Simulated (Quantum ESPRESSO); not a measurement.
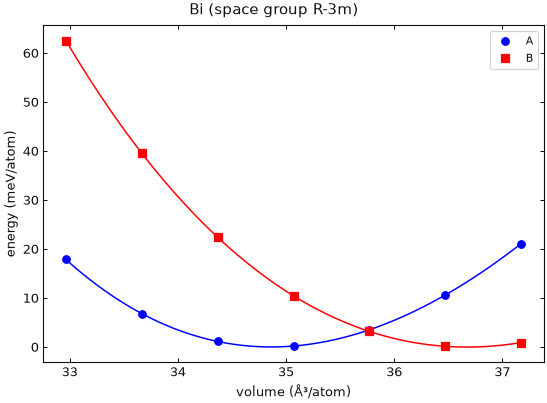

The plot gives the computed energy against volume, with one curve for each functional, for Bi (space group R-3m). The labels are replaced by letters. In alphabetical order the cases are: PBE; PBEsol.

Method: plane-wave DFT, no spin polarisation; energies at scaled volumes of the given cell, shape and fractions fixed, counted from the fit's minimum, third-order Birch-Murnaghan fit (Quantum ESPRESSO 7.5). All runs: no spin polarisation.

- k mesh: 7×7×7
- occupations: Fermi–Dirac
- smearing width: 0.05 eV
- wave cutoff: 898 eV
- density cutoff: 3592 eV

**Which letter stands for which functional?**

A: PBEsol; B: PBE.

Note: spin-orbit coupling left out, heavy elements; the atomic fractions, and in a volume scan the shape, are frozen while scaling, which makes layered, chain and framework solids too stiff.

Time and hardware: 16 timed runs behind this (inputs of 2 atoms) took 63 s to 9.8 min of wall time each (median 79 s), on one thread of Arm Neoverse V1. The hosts were shared with other jobs, which can slow a run.
